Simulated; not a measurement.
## Two runs on GaAs

System: GaAs (F-43m, 2 atoms in the cell).
Method of run A: DFT r2SCAN, scalar-relativistic, plane waves, PAW, no spin polarisation.

The structure derives from an entry of the Crystallography Open Database. Text and figures count atoms from 1; the logs count them from 0 in places.

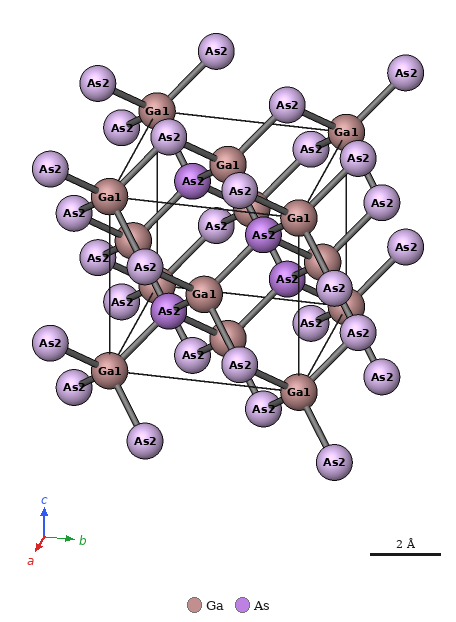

The structure (ball-and-stick view of the cell 4 times as large as that of the calculation, set on its symmetry axes, seen at an oblique angle; neighbours outside the cell are drawn fainter; atoms are numbered from 1 in the order of the input).

**The input, run A**
```yaml
crystal:
  lattice:
    - [0.0, 2.8045835592, 2.8045835592]
    - [2.8045835592, 0.0, 2.8045835592]
    - [2.8045835592, 2.8045835592, 0.0]
  atoms:
    - { symbol: Ga, position: [0.0, 0.0, 0.0] }
    - { symbol: As, position: [0.25, 0.25, 0.25] }
basis:
  ecutwfc: 500
kpoints:
  mp_grid: { grid: [8, 8, 8] }
hamiltonian:
  xc: r2scan
scf:
  occupations: { method: gaussian, width: 0.02 }
output:
  forces: true
  stress: true
  eigenvalues: true
```

Launched with:
```bash
dft run input.yaml --threads 1 --pin off --max-ram 2560MiB --backend cpu --events-out ev --progress --plain --runs-dir out
```

Hardware: 1 thread of Intel Xeon (Sapphire Rapids), 32 GiB of memory available, shared host.

**Output, shortened to warnings, some set-up lines, iterations and results (run A)**
```
Basis set: ecut = 500 eV, 1139 PW (Γ), exchange–correlation on 120×120×120 points (64 copies of the dense FFT grid, shifted against one another)
Symmetry: 24 space group operations
k-points: 29 of 512 (time reversal used)
Initial density: superposition of atomic densities (neutral atoms: chi_scale 0, normalization atom), corrected by the library's trained network
[...]
SCF iter   1: F=—  HF=-8655.733636 eV  |F-HF|=—  |Δ(HF+E_count)|=         —  Δρ=7.99e-3  dr2=1.06e-2  dr2_τ=4.89e-3  ethr=1.77e-3  ⟨swp⟩=6.0  Hψ=2472  notcnv=0
SCF iter   2: F=—  HF=-8655.744807 eV  |F-HF|=—  |Δ(HF+E_count)|=   1.12e-2  Δρ=1.67e-3  dr2=1.37e-3  dr2_τ=3.72e-5  ethr=3.80e-5  ⟨swp⟩=3.0  Hψ=1373  notcnv=0
SCF iter   3: F=—  HF=-8655.744410 eV  |F-HF|=—  |Δ(HF+E_count)|=   3.96e-4  Δρ=1.55e-3  dr2=3.81e-4  dr2_τ=3.24e-6  ethr=4.90e-6  ⟨swp⟩=2.0  Hψ=899  notcnv=0
SCF iter   4: F=—  HF=-8655.744613 eV  |F-HF|=—  |Δ(HF+E_count)|=   2.02e-4  Δρ=2.70e-4  dr2=2.11e-5  dr2_τ=4.93e-7  ethr=1.36e-6  ⟨swp⟩=3.0  Hψ=968  notcnv=0
SCF iter   5: F=—  HF=-8655.744599 eV  |F-HF|=—  |Δ(HF+E_count)|=   1.31e-5  Δρ=4.96e-5  dr2=1.35e-6  dr2_τ=1.09e-8  ethr=7.52e-8  ⟨swp⟩=2.0  Hψ=928  notcnv=0
SCF iter   6: F=-8655.744599 eV  HF=-8655.744599 eV  |F-HF|=1.92e-8  |Δ(HF+E_count)|=   4.67e-7  Δρ=1.27e-5  dr2=7.55e-8  dr2_τ=2.14e-9  ethr=3.57e-10  ⟨swp⟩=3.3  Hψ=2194  …
SCF 1 converged in 6 iterations: F = -8655.744599 eV  dr2 = 7.55e-8
SCF converged after 6 iterations
Free energy (F): -8655.744599 eV
Harris-Foulkes:  -8655.744599 eV  (|F-HF|=1.92e-8)
Internal energy: -8655.744599 eV  (E = F + TS)
E sigma→0 (E₀):  -8655.744599 eV
Fermi energy:    8.870705 eV
--- Per-component energies (eV) ---
  E_band       = -323.247644
  E_kinetic    = 219.319753
  E_local      = -3884.607379  (includes V_loc(G=0)·N_el)
  E_nonlocal   = -242.957052
  E_hartree    = 1963.634657
  E_xc         = -137.036166
  E_vxc        = -144.507460  (∫ρ·V_xc dr)
  E_paw        = -3851.834077  (= ΣΔE_a)
  E_vpaw       = -205.286909  (= ΣTr[D̂ρ^β])
  E_aug_tail   = -0.000052  (compensation charges beyond the density's cutoff)
  E_vtau       = 7.530111  (kinetic-family band-sum trace: ∫τ·v_τ [+ j·A + Jᵃ·Aᵃ] dr)
  E_ewald      = -2720.153806
  E_core_change = -2.110478  (= ΣΔE_core)
  E_smearing   = -0.000000  (= −TS)
  E_closure    = 0.000000  (closes the sum)
  Σ components = -8655.744599   (vs F -8655.744599, Δ=0.00e0)
--- Forces (eV/Å), atoms counted from 1 ---
  atom   1  Ga     0.00000000    -0.00000000     0.00000000
  atom   2  As    -0.00000000     0.00000000    -0.00000000
  max |Σ_I F_I| component: 2.07e-16 eV/Å
--- Stress (GPa, compression-positive) ---
        2.369835      -0.000000      -0.000000
        0.000000       2.369835       0.000000
       -0.000000       0.000000       2.369835
  P = ⅓ Tr σ = 2.3698 GPa (23.698 kbar)
```

The input of run B differs as follows (lines with − go, lines with + come):
```diff
-  mp_grid: { grid: [8, 8, 8] }
+  mp_grid: { grid: [8, 7, 9] }
+  max_iter: 50
```

What does this change do to the results?

The free energy of run B is 0.31 meV per atom lower, which comes mainly from the change of mesh; a solver setting shouldn't move a converged energy. The number of SCF iterations is the same. The irreducible k-points go from 29 to 253. On the same kind of shared host run B took about 6.7 times as long.

**Output, shortened to warnings, some set-up lines, iterations and results (run B)**
```
Warning: crystal.symmetry: narrowed to the stabiliser of the k-point mesh — unitary ops 24 → 1; excluded 23 operations that carry a point of the 8×7×9 mesh (shift [0, 0, 0]) off the mesh (the run samples exactly the mesh kpoints.mp_grid names, as under crystal.symmetry.detect: false, and its converged state has the mesh's symmetry, not the crystal's; ε∞, the Born charges and the force constants …
Basis set: ecut = 500 eV, 1139 PW (Γ), exchange–correlation on 120×120×120 points (64 copies of the dense FFT grid, shifted against one another)
Symmetry: 1 space group operations
k-points: 253 of 504 (time reversal used)
Initial density: superposition of atomic densities (neutral atoms: chi_scale 0, normalization atom), corrected by the library's trained network
[...]
SCF iter   1: F=—  HF=-8655.734328 eV  |F-HF|=—  |Δ(HF+E_count)|=         —  Δρ=7.98e-3  dr2=1.07e-2  dr2_τ=4.88e-3  ethr=1.77e-3  ⟨swp⟩=6.0  Hψ=21733  notcnv=0
SCF iter   2: F=—  HF=-8655.745445 eV  |F-HF|=—  |Δ(HF+E_count)|=   1.11e-2  Δρ=1.67e-3  dr2=1.38e-3  dr2_τ=3.73e-5  ethr=3.81e-5  ⟨swp⟩=3.0  Hψ=12024  notcnv=0
SCF iter   3: F=—  HF=-8655.745036 eV  |F-HF|=—  |Δ(HF+E_count)|=   4.09e-4  Δρ=1.54e-3  dr2=3.80e-4  dr2_τ=3.22e-6  ethr=4.93e-6  ⟨swp⟩=2.0  Hψ=7843  notcnv=0
SCF iter   4: F=—  HF=-8655.745237 eV  |F-HF|=—  |Δ(HF+E_count)|=   2.01e-4  Δρ=2.69e-4  dr2=2.06e-5  dr2_τ=4.87e-7  ethr=1.36e-6  ⟨swp⟩=3.0  Hψ=8434  notcnv=0
SCF iter   5: F=—  HF=-8655.745227 eV  |F-HF|=—  |Δ(HF+E_count)|=   1.02e-5  Δρ=4.98e-5  dr2=1.37e-6  dr2_τ=1.10e-8  ethr=7.36e-8  ⟨swp⟩=2.0  Hψ=8096  notcnv=0
SCF iter   6: F=-8655.745226 eV  HF=-8655.745226 eV  |F-HF|=2.09e-8  |Δ(HF+E_count)|=   4.74e-7  Δρ=1.28e-5  dr2=7.77e-8  dr2_τ=2.19e-9  ethr=3.57e-10  ⟨swp⟩=3.3  Hψ=20625  …
SCF 1 converged in 6 iterations: F = -8655.745226 eV  dr2 = 7.77e-8
SCF converged after 6 iterations
Free energy (F): -8655.745226 eV
Harris-Foulkes:  -8655.745226 eV  (|F-HF|=2.09e-8)
Internal energy: -8655.745226 eV  (E = F + TS)
E sigma→0 (E₀):  -8655.745226 eV
Fermi energy:    8.870312 eV
--- Per-component energies (eV) ---
  E_band       = -323.260738
  E_kinetic    = 219.316081
  E_local      = -3884.589437  (includes V_loc(G=0)·N_el)
  E_nonlocal   = -242.960806
  E_hartree    = 1963.617902
  E_xc         = -137.036669
  E_vxc        = -144.508528  (∫ρ·V_xc dr)
  E_paw        = -3851.827961  (= ΣΔE_a)
  E_vpaw       = -205.276345  (= ΣTr[D̂ρ^β])
  E_aug_tail   = -0.000052  (compensation charges beyond the density's cutoff)
  E_vtau       = 7.530528  (kinetic-family band-sum trace: ∫τ·v_τ [+ j·A + Jᵃ·Aᵃ] dr)
  E_ewald      = -2720.153806
  E_core_change = -2.110478  (= ΣΔE_core)
  E_smearing   = -0.000000  (= −TS)
  E_closure    = 0.000000  (closes the sum)
  Σ components = -8655.745226   (vs F -8655.745226, Δ=0.00e0)
--- Forces (eV/Å), atoms counted from 1 ---
  atom   1  Ga    -0.00061727    -0.00154454    -0.00062889
  atom   2  As     0.00061863     0.00154725     0.00062929
  max |Σ_I F_I| component: 2.71e-6 eV/Å
--- Stress (GPa, compression-positive) ---
        2.376127      -0.001387       0.025627
       -0.001387       2.349185       0.002953
        0.025627       0.002953       2.381290
  P = ⅓ Tr σ = 2.3689 GPa (23.689 kbar)
```

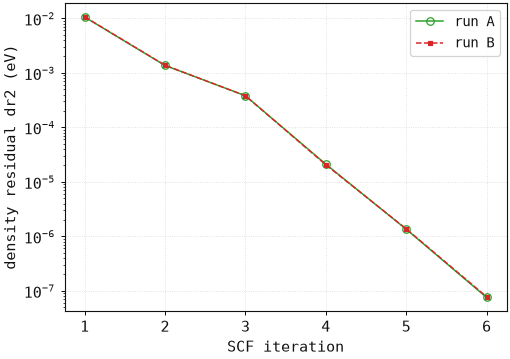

Convergence of the two runs: density residual dr2 against the SCF iteration. Run A takes 6 iterations in all, and run B takes 6.

**The two runs side by side**

| quantity | run A | run B |
| --- | --- | --- |
| outcome | converged | converged |
| free energy per atom (eV) | −4327.8723 | −4327.8726 |
| gap on the mesh (eV) | 1.21 | 1.21 |
| pressure (GPa) | 2.37 | 2.37 |
| largest force (eV/Å) | 0.000 | 0.002 |
| SCF iterations | 6 | 6 |
| irreducible k-points | 29 | 253 |
| plane waves at Γ | 1139 | 1139 |
| wall time (shared host) | 3.3 s | 22 s |

For run B: A setting was made wrong on purpose: a mesh that breaks the symmetry (`kpoints.mp_grid.grid`). It hardly changed the energy here: the run converged to that of the sound run within 1 meV per atom. Warnings: the k-point mesh lowers the symmetry that the run can use.
